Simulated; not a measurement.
## Run report: C₃₂O, geometry relaxation (part 2 of 3)

The same run, continued: C₃₂O (defect cell, 33 atoms in the cell); DFT PBE+D3(BJ), scalar-relativistic, plane waves, PAW, no spin polarisation; cutoff 420 eV, 4×4×4 k-mesh, Gaussian smearing of 0.1 eV. The structure derives from a Materials Project entry. It belongs to a series of runs on one base structure; here: O interstitial, charge +0, atoms relaxed.

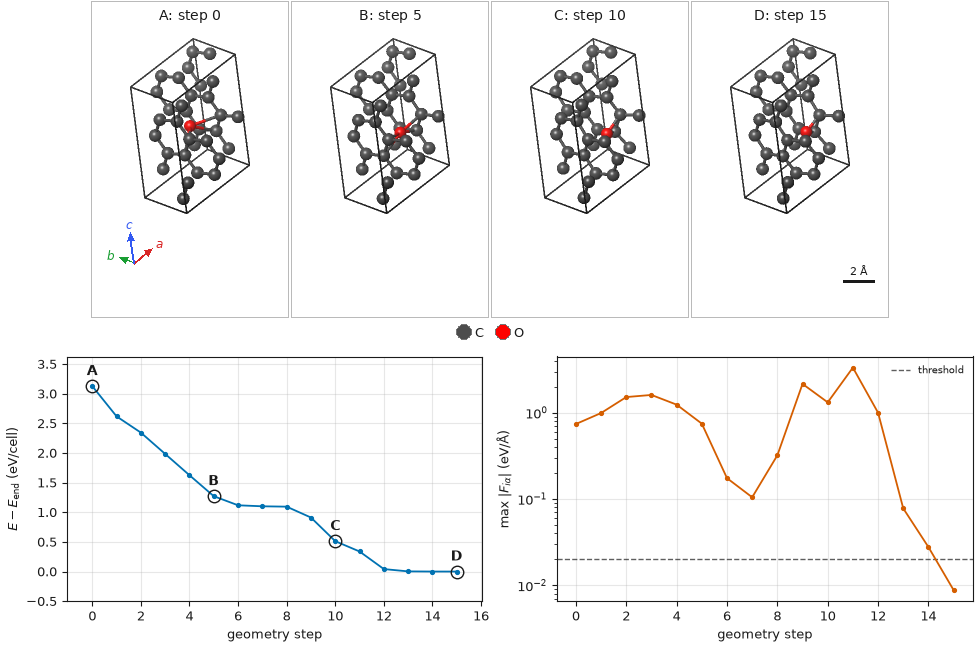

Fig. 1: Frames of the relaxation (ball-and-stick view of the cell of the calculation (origin shifted), seen slightly off an axis) above the curves, on which the letters mark them (the first geometry is step 0 here and step 1 in the log).

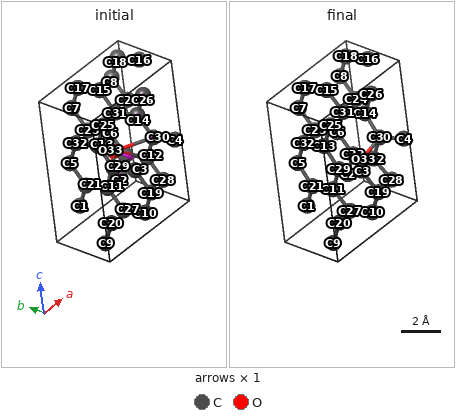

Fig. 2: Before (left) and after (right) the relaxation, at one scale (ball-and-stick view of the cell of the calculation (origin shifted), seen slightly off an axis). The pink arrows give the displacements, at true length. After 15 geometry steps the energy has fallen by 3.127 eV per cell of the calculation. Largest force component: 0.74 eV/Å at the start, 0.0088 eV/Å at the end. O33 moves most: 1.13 Å. By element the largest moves are O 1.13 Å, C 0.19 Å. The cell doesn't change. Among the contacts that change: C12–O33 2.217 → 1.456 Å, C30–O33 2.194 → 1.456 Å, C29–O33 2.190 → 2.495 Å, C11–O33 2.213 → 2.495 Å. New near contacts form: C12–O33 (2.22 → 1.46 Å), C30–O33 (2.19 → 1.46 Å). Among the angles that change: C14–C30–O33 74.2° → 110.6°, C22–C12–O33 75.3° → 110.6°, C12–O33–C30 37.6° → 61.9°. (Atoms are counted from 1 in the order of the input.)

```
SCF converged after 5 iterations
Free energy (F): -8598.075709 eV
Harris-Foulkes:  -8598.075709 eV  (|F-HF|=7.49e-8)
Internal energy: -8598.067239 eV  (E = F + TS)
E sigma→0 (E₀):  -8598.071474 eV
Entropy (-TS):   -0.008470 eV (-0.257 meV/atom)
Fermi energy:    6.491802 eV
--- Per-component energies (eV) ---
  E_band       = -351.123049
  E_kinetic    = 3092.116025
  E_local      = -5790.970965  (includes V_loc(G=0)·N_el)
  E_nonlocal   = 922.415555
  E_hartree    = 1838.490824
  E_xc         = -1611.530724
  E_vxc        = -1998.293172  (∫ρ·V_xc dr)
  E_paw        = -3336.990076  (= ΣΔE_a)
  E_vpaw       = -253.375901  (= ΣTr[D̂ρ^β])
  E_aug_tail   = 0.002620  (compensation charges beyond the density's cutoff)
  E_ewald      = -3706.826187
  E_disp       = -4.774310  (pairwise vdW)
  E_smearing   = -0.008470  (= −TS)
  E_closure    = -0.000000  (closes the sum)
  Σ components = -8598.075709   (vs F -8598.075709, Δ=0.00e0)
--- Forces (eV/Å), atoms counted from 1 ---
  atom   1  C     -0.00190937    -0.00106454    -0.00178445
  atom   2  C     -0.00495166    -0.00000163    -0.00069267
  atom   3  C     -0.00027820    -0.00016467     0.00055529
  atom   4  C     -0.00097865    -0.00274741    -0.00085415
  atom   5  C     -0.00064061    -0.00169427    -0.00079628
  atom   6  C      0.00119576     0.00014522     0.00311435
  atom   7  C     -0.00360365    -0.00230475    -0.00065708
  atom   8  C     -0.00448386    -0.00317055     0.00108470
  atom   9  C      0.00007161     0.00030778     0.00334657
  atom  10  C     -0.00209638    -0.00018685    -0.00063199
  atom  11  C      0.00055271    -0.00023944    -0.00067959
  atom  12  C      0.00883199     0.00447325    -0.00227992
  atom  13  C     -0.00049880    -0.00020268     0.00066897
  atom  14  C     -0.00352760     0.00099035    -0.00097267
  atom  15  C      0.00005287    -0.00149186    -0.00154118
  atom  16  C     -0.00241401    -0.00262911    -0.00051510
  atom  17  C      0.00294883     0.00218613    -0.00100824
  atom  18  C      0.00499120     0.00141225     0.00072858
  atom  19  C      0.00113412     0.00159735    -0.00080669
  atom  20  C     -0.00112600     0.00108249     0.00346185
  atom  21  C      0.00020294     0.00058622     0.00086952
  atom  22  C      0.00070334     0.00255560    -0.00104810
  atom  23  C      0.00252009    -0.00113518    -0.00136444
  atom  24  C      0.00478065     0.00068135    -0.00059092
  atom  25  C      0.00159774     0.00317469    -0.00140499
  atom  26  C      0.00323669     0.00389611    -0.00060955
  atom  27  C     -0.00028374     0.00016780     0.00071143
  atom  28  C      0.00195347    -0.00019801    -0.00090049
  atom  29  C     -0.00138228    -0.00049695    -0.00131304
  atom  30  C     -0.00605887    -0.00350116    -0.00120714
  atom  31  C     -0.00096408    -0.00184126     0.00316826
  atom  32  C      0.00189591     0.00000485    -0.00103291
  atom  33  O     -0.00149043    -0.00023654     0.00490169
  max |Σ_I F_I| component: 8.04e-5 eV/Å
--- Band table (eV; the first three rows and the last of 36) ---
  k-point 0: bands = ["-16.8058", "-12.8298", "-11.7618", "-11.5896", "-11.4304", "-11.1323", "-10.5360", "-10.5033", "-10.4391", "-9.7314", "-8.7524", "-8.3966", "-7.8154", "-7.6533", "-7.3570", "-6.7872", "-6.6967", "-6.6079", "-6.5955", "-6.4942", "-5.8202", "-5.6918", "-4.1101", "-3.9760", "-3.2654", "-3.0835", "-2.6967", "-2.6382", "-2.5798", "-2.5382", "-2.4688", "-2.4337", "-1.2328", "-1.1856", "-0.5336", "-0.5270", "-0.4374", "-0.2571", "-0.1710", "-0.1478", "-0.1087", "-0.0855", "0.1167", "0.1240", "0.1564", "0.3995", "0.4508", "0.7448", "0.9930", "1.1493", "1.3616", "1.4549", "1.5234", "2.0204", "2.5473", "2.6517", "2.9305", "3.3468", "3.5715", "3.7745", "3.8037", "3.8054", "4.1584", "4.5343", "4.8415", "5.1274", "6.0920", "6.5642", "7.1074", "8.0661", "8.2435", "8.4425", "9.9002", "10.2024", "10.7851", "11.0000", "12.2174", "12.2977", "12.4097", "13.0893", "13.6063", "13.6794", "13.6888", "13.7321", "13.8162", "14.1228", "14.2457", "14.4760", "14.5164", "14.5655", "14.5886", "14.7814", "14.8446", "15.0227", "15.2968", "15.5880", "15.6917", "15.8434", "15.8465", "15.8481"]
  k-point 1: bands = ["-16.8048", "-12.7059", "-12.0694", "-11.8279", "-11.4212", "-10.9355", "-10.5365", "-10.2987", "-9.9633", "-9.4452", "-8.9972", "-8.7045", "-8.3913", "-7.9202", "-7.6217", "-7.2935", "-6.8898", "-6.3902", "-5.6161", "-5.4704", "-5.2250", "-5.1966", "-5.1677", "-4.3310", "-3.6312", "-3.4933", "-3.0268", "-2.8116", "-2.6661", "-2.4622", "-1.9558", "-1.4219", "-1.3492", "-1.2365", "-1.0305", "-0.9055", "-0.7159", "-0.6154", "-0.3490", "-0.2260", "-0.1133", "0.0936", "0.1764", "0.4481", "0.5386", "0.7197", "0.7599", "0.7837", "1.0410", "1.1832", "1.3026", "1.7491", "1.9373", "2.0221", "2.3896", "2.6972", "3.0273", "3.0470", "3.2343", "3.3753", "3.7969", "3.9510", "4.0202", "4.2617", "4.6835", "5.1380", "5.4568", "7.1860", "7.8541", "8.2080", "8.7665", "8.8845", "9.1919", "10.3170", "10.9669", "11.0384", "11.2012", "11.6956", "12.2559", "12.5861", "12.8947", "13.6501", "13.8466", "14.1051", "14.3432", "14.3923", "14.4810", "14.5812", "14.7456", "14.8135", "14.9785", "15.1242", "15.1547", "15.2079", "15.3856", "15.4384", "15.5662", "15.6029", "15.7800", "15.9838"]
  k-point 2: bands = ["-16.8039", "-12.3832", "-12.2829", "-12.1986", "-11.6771", "-10.2248", "-10.1481", "-10.0531", "-9.7756", "-9.5991", "-9.4259", "-9.3562", "-8.7349", "-7.5895", "-7.5307", "-7.4302", "-6.8923", "-5.9677", "-5.8389", "-5.8261", "-5.6730", "-4.2630", "-4.0122", "-3.9716", "-3.9212", "-3.4585", "-3.3367", "-3.2963", "-3.2738", "-2.2340", "-2.1215", "-2.0891", "-2.0125", "-1.1315", "-0.8566", "-0.6266", "-0.6090", "-0.5078", "-0.4938", "-0.2819", "-0.0925", "0.3807", "0.3816", "0.4353", "0.4485", "0.6254", "1.0986", "1.2005", "1.3024", "1.5257", "1.7390", "1.8177", "2.0273", "2.2612", "2.2747", "2.3075", "2.6114", "2.7374", "2.8334", "3.0129", "3.5268", "3.9375", "4.0704", "4.3303", "4.6789", "4.9719", "5.5049", "7.4734", "8.2015", "8.2837", "8.9864", "9.1745", "9.9638", "10.2166", "10.7019", "10.7470", "11.1647", "11.4422", "11.6441", "11.8790", "12.0222", "13.8750", "14.0256", "14.2215", "14.3638", "14.6753", "14.7728", "14.9269", "14.9951", "15.1524", "15.2110", "15.3026", "15.3075", "15.5211", "15.5631", "15.6045", "15.8778", "15.8923", "15.9294", "16.0255"]
  k-point 35: bands = ["-16.8037", "-12.6554", "-12.3582", "-11.2880", "-11.2071", "-11.1802", "-10.7880", "-10.5126", "-10.0295", "-9.1600", "-9.0883", "-9.0608", "-8.4350", "-7.5450", "-7.4504", "-6.6154", "-6.4505", "-6.4222", "-6.0681", "-5.6618", "-5.5762", "-4.9164", "-4.9022", "-4.8909", "-4.7502", "-3.8889", "-3.8395", "-2.1141", "-1.9127", "-1.7869", "-1.4361", "-1.2275", "-0.9544", "-0.9291", "-0.8916", "-0.8117", "-0.6484", "-0.5865", "-0.3630", "-0.1132", "-0.1013", "-0.0127", "0.0696", "0.2208", "0.3477", "0.4985", "0.6412", "0.6540", "0.8012", "0.9744", "1.3963", "1.6355", "1.7859", "1.9977", "2.4222", "2.4811", "2.5989", "2.9216", "3.0565", "3.2941", "3.5226", "3.5358", "4.1994", "4.5496", "5.3103", "5.3721", "6.0320", "7.2255", "7.3870", "7.8413", "8.2409", "9.2905", "9.5440", "9.8848", "10.2501", "11.6359", "12.0568", "12.2402", "13.1247", "13.2716", "13.3202", "13.3814", "13.5991", "14.1273", "14.4894", "14.5026", "14.5649", "14.6642", "14.8712", "14.8849", "14.9718", "15.0304", "15.1109", "15.1961", "15.3645", "15.5601", "15.6593", "15.8967", "15.9162", "15.9787"]
--- Relaxed structure (16 steps of the walk, 16 accepted, 0 SCFs on fresh bases) ---
  F+E_penalty+E_count = -8598.07570892 eV   max|allowed force component| = 8.833e-3 eV/Å
  atoms:
    - { symbol: C, position: [-0.007808138402796205, 0.3360218219825347, 0.6698997321915693] }
    - { symbol: C, position: [0.5053437082078946, 0.3388641557937747, 0.6708405882222754] }
    - { symbol: C, position: [0.23291375179586382, 0.5869067608320717, 0.9205034812881723] }
    - { symbol: C, position: [0.7590133871161577, 0.5794243543698885, 0.9202335294671582] }
    - { symbol: C, position: [0.8722587475146324, 0.2096655201805676, 0.043948707015440694] }
    - { symbol: C, position: [0.3746090272111609, 0.21292288336294582, 0.04440217960948846] }
    - { symbol: C, position: [0.11636201477216868, 0.4613829767205013, 0.29525787127749437] }
    - { symbol: C, position: [0.6327716385213473, 0.46020648110246987, 0.2964386669708396] }
    - { symbol: C, position: [0.8752862681642204, 0.7122387605623931, 0.543719360050048] }
    - { symbol: C, position: [0.36922602200145493, 0.7126956776232548, 0.5469737553951683] }
    - { symbol: C, position: [0.09565458137233707, 0.9614653399415972, 0.7951783683971341] }
    - { symbol: C, position: [0.6058445994896864, 0.9659001847109827, 0.7907402960525242] }
    - { symbol: C, position: [-0.01631682194974854, 0.8361354859546176, 0.16973524306564974] }
    - { symbol: C, position: [0.5020318868730427, 0.8364090363603449, 0.1772107415866529] }
    - { symbol: C, position: [0.2414712978704731, 0.08674051956196299, 0.42062244610208044] }
    - { symbol: C, position: [0.7584091859503811, 0.08579775756855373, 0.41777611782026597] }
    - { symbol: C, position: [0.11636479924470072, 0.2950003380333913, 0.461639370333057] }
    - { symbol: C, position: [0.6327969578673781, 0.29618197933147894, 0.4604629321045632] }
    - { symbol: C, position: [0.3692415999246115, 0.5467178114828617, 0.7129507514276618] }
    - { symbol: C, position: [0.8752712114375927, 0.5434633706279178, 0.7124941611175365] }
    - { symbol: C, position: [0.9836653103312396, 0.1694822183720373, 0.8363932559669499] }
    - { symbol: C, position: [0.5020845139360252, 0.17695726728537392, 0.836666004718222] }
    - { symbol: C, position: [0.2414772582861061, 0.4203697821229258, 0.0869989148789402] }
    - { symbol: C, position: [0.7583713164603036, 0.4175183982084168, 0.08605920206835858] }
    - { symbol: C, position: [-0.007799281723115892, 0.6696390256450669, 0.33627595426352314] }
    - { symbol: C, position: [0.5053038342184819, 0.6705856052586142, 0.339121405809786] }
    - { symbol: C, position: [0.23289741324398638, 0.9202496205424553, 0.5871584062839477] }
    - { symbol: C, position: [0.7590667310208375, 0.919974338254289, 0.5796813365792965] }
    - { symbol: C, position: [0.0956684748553499, 0.794928008278145, 0.9617130282254349] }
    - { symbol: C, position: [0.6057940744755776, 0.7904785000376995, 0.9661588897205143] }
    - { symbol: C, position: [0.3745930115299923, 0.04414946656955139, 0.21317392976412256] }
    - { symbol: C, position: [0.8722738130700276, 0.04368825571576147, 0.20992366570614593] }
    - { symbol: O, position: [0.43088640171262543, -0.12177714029444626, -0.12159541008002366] }
```

Trajectory as extended XYZ (Å, eV, eV/Å), 7 of the 16 frames kept, from step=1 to step=16
```
33
Lattice="0.0000 0.0000 7.1349 1.2324 6.4036 3.5674 -6.1618 2.1345 3.5674" Properties=species:S:1:pos:R:3:forces:R:3 step=1 energy=-8594.94846
C    -3.6971    3.5575    3.5674   -0.1731  -0.0444  -0.0564
C    -3.6971    3.5575    7.1349   -0.1669  -0.0404   0.0556
C    -4.9295    5.6921    7.1349    0.0913   0.2425  -0.1243
C    -4.9295    5.6921   10.7023    0.0940   0.2460   0.1253
C     0.0000    1.4230    7.1349   -0.0810   0.7082  -0.4676
C     0.0000    1.4230    3.5674   -0.0777   0.6966   0.4589
C    -1.2324    3.5575    3.5674   -0.2454  -0.1863  -0.0106
C    -1.2324    3.5575    7.1349   -0.2465  -0.1840   0.0111
C    -2.4647    5.6921   10.7023   -0.0949   0.0133  -0.0065
C    -2.4647    5.6921    7.1349   -0.0914   0.0112   0.0073
C    -3.6971    7.8266    7.1349    0.6941  -0.2878  -0.4435
C    -3.6971    7.8266   10.7023    0.6863  -0.2896   0.4410
C     0.0000    5.6921    3.5674   -0.6102  -0.0969  -0.3542
C     0.0000    5.6921    7.1349   -0.5975  -0.0931   0.3469
C    -2.4647    1.4230    3.5674    0.3498  -0.1537   0.1051
C    -2.4647    1.4230    7.1349    0.3544  -0.1562  -0.1060
C    -2.4647    2.8460    3.5674    0.3071   0.1034  -0.0161
C    -2.4647    2.8460    7.1349    0.3053   0.1061   0.0167
C    -3.6971    4.9806    7.1349    0.0372   0.1089   0.0151
C    -3.6971    4.9806   10.7023    0.0374   0.1128  -0.0144
C    -4.9295    2.8460   10.7023    0.3978   0.4324  -0.3688
C    -4.9295    2.8460    7.1349    0.3874   0.4237   0.3606
C     0.0000    2.8460    3.5674   -0.0346  -0.3908   0.0991
C     0.0000    2.8460    7.1349   -0.0355  -0.3961  -0.1001
C    -1.2324    4.9806    3.5674    0.0959   0.1068  -0.0647
C    -1.2324    4.9806    7.1349    0.0897   0.1042   0.0643
C    -2.4647    7.1151    7.1349   -0.2779   0.0597  -0.1156
C    -2.4647    7.1151   10.7023   -0.2814   0.0586   0.1163
C    -4.9295    7.1151    7.1349   -0.0128  -0.7403  -0.4021
C    -4.9295    7.1151   10.7023   -0.0094  -0.7353   0.4013
C    -1.2324    0.7115    3.5674   -0.5498   0.4516   0.4761
C    -1.2324    0.7115    7.1349   -0.5576   0.4614  -0.4848
O     0.0451   -0.1496    1.7809    0.2159  -0.6525   0.0349
```

Timing: a run of the PBE+D3(BJ) relaxation behind this (33 atoms in its input) needed 3.6 min (wall time) on 4 threads of AMD EPYC 9R45 (Zen 5), with a peak memory of 1.6 GiB. Launch command: `dft run input.yaml --threads 4 --pin off --max-ram 8192MiB --backend cpu --events-out ev --progress --plain --runs-dir out`. The host was shared with other jobs. The program was a development build.
